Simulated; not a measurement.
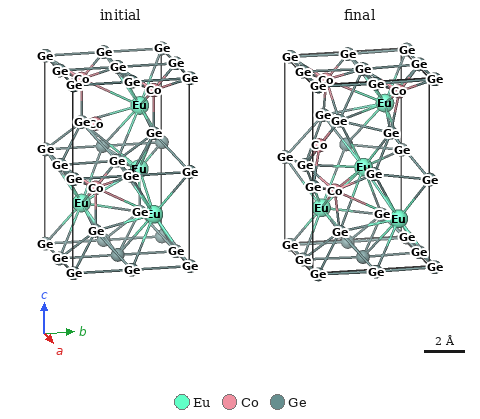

The structure of a defect cell of composition EuCoGe₃ before (left) and after (right) a relaxation, at one scale.

A ball-and-stick model of the cell of the calculation (origin shifted), seen slightly off an axis.

Atoms near the defect were shaken at random by about 0.03 Å in each direction, so part of the fall in energy undoes that.

All numbers below come from DFT PBE, scalar-relativistic, plane waves, PAW. Settings: plane-wave cutoff 420 eV; k-point mesh 4 × 4 × 2; occupations gaussian; smearing width 0.05 eV; mesh shifted by (0.5, 0.5, 0.5); collinear spin; atoms relaxed in a fixed cell; force threshold 0.03 eV/Å; at most 40 steps.

Summarise the run.

The run was cut off at its time limit before the relaxation converged, so the last structure is only a point on the way. After 18 geometry steps the energy has fallen by 9.486 eV per cell of the calculation. The largest force component goes from 6.5 to 0.34 eV/Å. The atom that moves furthest is a Ge atom (2.44 Å along [0 −2 3]). Largest moves by element: Ge 2.44 Å, Eu 1.49 Å, Co 1.39 Å. The cell doesn't change. Some distances before and after: Eu–Ge 3.346 → 5.867 Å, Co–Ge 4.553 → 2.442 Å, Ge–Ge 4.954 → 2.905 Å, Eu–Ge 3.293 → 5.338 Å. New near contacts form, among them: Co–Eu (4.30 → 3.04 Å), Co–Ge (3.13 → 2.32 Å), Co–Ge (3.25 → 2.40 Å), Co–Ge (3.25 → 2.48 Å). Near contacts open, among them: Co–Ge (2.35 → 3.63 Å), Eu–Eu (3.46 → 4.68 Å). Among the angles between lasting bonds that change: Co–Ge–Ge 129.6° → 59.0°, Eu–Ge–Ge 131.8° → 63.9°, Eu–Ge–Ge 63.1° → 118.9°. The run took 30 min on 8 threads of Intel(R) Xeon(R) Platinum 8259CL CPU @ 2.50GHz (Skylake/Cascade Lake), with other jobs on the host, peak memory 4.1 GiB.

Limits of the set-up: the periodic images lie only 6.1 Å apart, so the values are limited by the cell's size; 4f states are treated without a Hubbard U.
